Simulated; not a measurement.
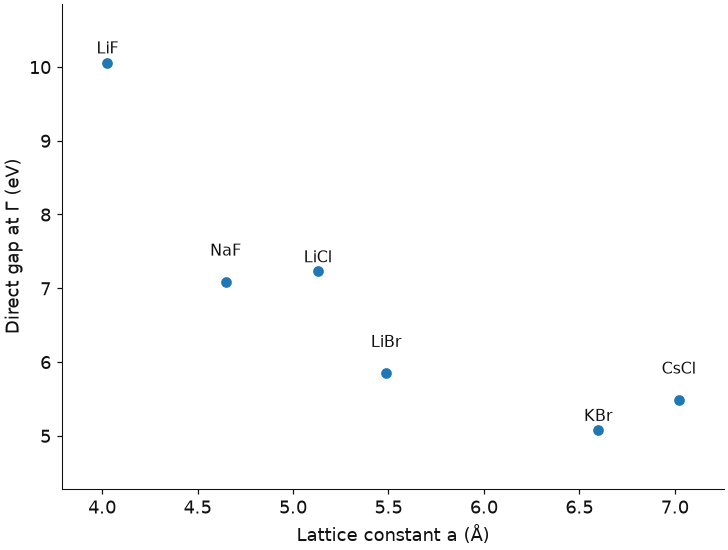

Direct gap at Γ, for six rocksalt crystals against the lattice constant, each in its database cell. All by the program with r2SCAN, without spin-orbit coupling, no moments; potentials: built-in PAW set (LiF, NaF, LiBr and CsCl); built-in PAW (LiCl and KBr).

**Does the value at Γ follow the lattice constant?**

Loosely: it tends to fall by about 1.4 eV per Å (correlation −0.87). More than one element changes from compound to compound, so size isn't the only cause. The lowest value is 5.08 eV (KBr) and the highest 10.06 eV (LiF).

```
compound  a (Å)    k mesh  Γ (eV)
     LiF  4.028  10×10×10   10.06
     NaF  4.647  10×10×10    7.09
    LiCl  5.130     9×9×9    7.23
    LiBr  5.489     8×8×8    5.85
     KBr  6.600     7×7×7    5.08
    CsCl  7.020     8×8×8    5.49
```

The PAW data sets were made with another functional. LDA, GGA and most meta-GGA functionals understate gaps. Spin-orbit coupling is left out, which matters for Cs and Br. The usual form of CsCl is CsCl-type.

Time and hardware: 6 timed runs behind this (inputs of 2 atoms) needed 1.2 to 9.2 s of wall time each (median 3.3 s), on 1 to 2 threads of various AMD EPYC, Arm Neoverse and Intel Xeon processors (where recorded). Some hosts were shared, and the program was a development build.
